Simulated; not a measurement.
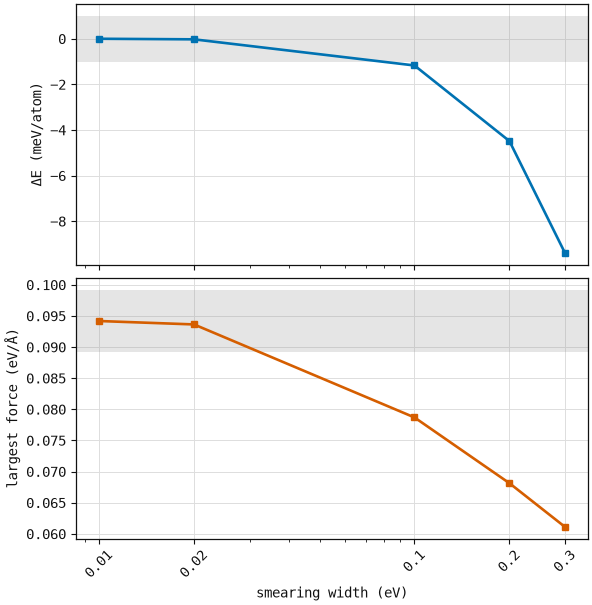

Scan of the smearing width.
Al3Cu (P4/mmm, 4 atoms in the cell); the program, DFT PBE, scalar-relativistic, plane waves, PAW; cutoff 420 eV, 16×16×6 k-mesh, Gaussian smearing.
ΔE is the free energy less its value at the smallest setting, 0.01 eV.
Dashed lines or grey bands mark the tolerance: 1 meV/atom and 0.005 eV/Å.

### From which setting is the free energy converged to 1 meV/atom?

The free energy is within 1 meV/atom of the smallest setting's value from 0.02 eV down. It is off by −9.4 meV/atom at 0.3 eV, −4.5 meV/atom at 0.2 eV and −1.2 meV/atom at 0.1 eV. The free energy falls with the width because it holds the −TS term of the fractional occupations.

### And the largest force, to 0.005 eV/Å?

The largest force is within 0.005 eV/Å of the smallest setting's value from 0.02 eV down. It is 0.061 eV/Å at 0.3 eV, 0.068 eV/Å at 0.2 eV, 0.079 eV/Å at 0.1 eV and 0.094 eV/Å at 0.01 eV.

Timing: 5 timed runs behind this (PBE single point; inputs of 4 atoms) needed 7.4 to 11 s of wall time each (median 10 s), on one thread of Arm Neoverse V2. The hosts were shared, and the program was a development build.
